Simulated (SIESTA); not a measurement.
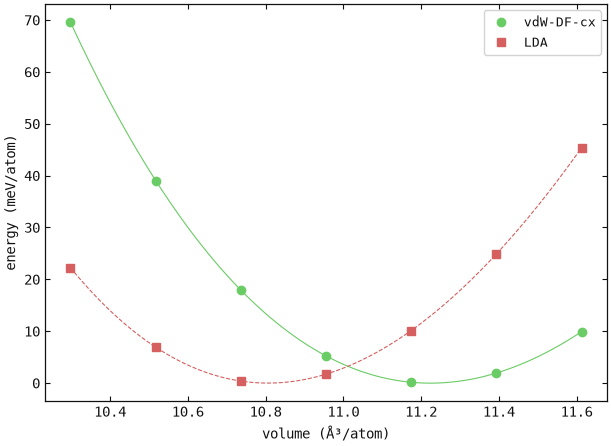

The plot gives the computed energy against volume, with one curve for each functional, for HfO₂ (space group Pca2_1).

How it was computed, with SIESTA 5.4.2: DFT in numerical atomic orbitals with pseudopotentials, no spin polarisation; energies at scaled volumes of the given cell, shape and fractions fixed, counted from the fit's minimum, third-order Birch-Murnaghan fit. All runs: no spin polarisation.

| setting | value |
| --- | --- |
| k mesh | 4×4×4 |
| occupations | Fermi–Dirac |
| smearing width | 0.05 eV |
| potentials | PseudoDojo 0.4 standard, converted to PSML, two zetas on semicore shells |

The numbers behind the figure:

vdW-DF-cx:
```
volume (Å³/atom)  energy (meV/atom)
           10.30              69.54
           10.52              39.05
           10.74              17.92
           10.96               5.23
           11.17               0.17
           11.39               1.97
           11.61               9.94
```

LDA:
```
volume (Å³/atom)  energy (meV/atom)
           10.30              22.27
           10.52               6.94
           10.74               0.39
           10.96               1.72
           11.17              10.13
           11.39              24.89
           11.61              45.36
```

Keep in mind: mulliken charges of long orbitals; short basis over semicore shells; the atomic fractions, and in a volume scan the shape, are frozen while scaling, which makes layered, chain and framework solids too stiff.

Wall time of the runs with 12 atoms in the input: LDA single point (7 runs), 2.8 to 3.4 min each; vdW-DF-cx single point (7 runs), 3.5 to 4 min each; LDA equation of state, 22 min; vdW-DF-cx equation of state, 26 min. They ran on one thread of AMD EPYC 9R45 (Zen 5) or Intel Xeon 6975P-C (Granite Rapids). The times give a sense of scale, and aren't a controlled comparison. The hosts were shared, so the times are rough.
